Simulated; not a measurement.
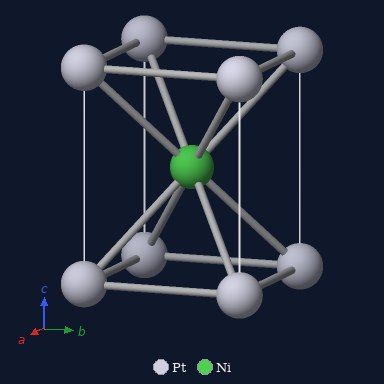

System: NiPt, space group P4/mmm (No. 123). The picture shows the conventional cell.

Starting cell:
```
CELL_PARAMETERS angstrom
2.70994 0.00000 0.00000
0.00000 2.70994 0.00000
0.00000 0.00000 3.57832
ATOMIC_POSITIONS crystal
Pt 0.00000 0.00000 0.00000
Ni 0.50000 0.50000 0.50000
```

How it was computed, with an electronic-structure code: all-electron LAPW DFT, collinear spins; energies at scaled volumes of the given cell, shape and fractions fixed, counted from the fit's minimum, third-order Birch-Murnaghan fit. Level: PBEsol, collinear spin.

- k mesh: 10×10×8
- occupations: Fermi–Dirac
- smearing width: 0.05 eV
- potentials: all electron LAPW, scalar relativistic
- program settings: basis error eV/atom 0.001

Predict the energy against volume. The volume takes the values 12.35, 12.61, 12.88, 13.14, 13.40, 13.66, 13.93 Å³/atom.

A third-order Birch–Murnaghan fit gives V0 = 12.85 Å³/atom, B0 = 252 GPa and B′ = 4.9. The energy is 16.15 meV/atom at volume 12.35 Å³/atom and 61.01 meV/atom at 13.93 Å³/atom; the lowest computed point is at volume 12.88 Å³/atom (0.05 meV/atom), in a single well.

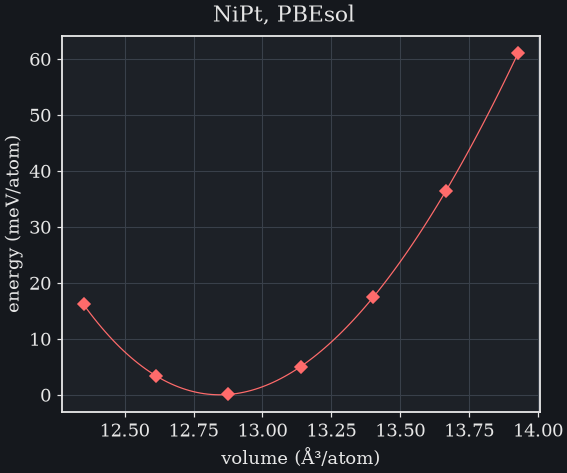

Note: spin-orbit coupling left out, heavy elements; shape and atomic fractions are frozen while scaling, which makes layered, chain and framework solids too stiff.

Cost: the PBEsol equation of state behind this (2 atoms in its input) needed 8 min (wall time) on 2 threads of Arm Neoverse V1. The host was shared, and the program was a development build.
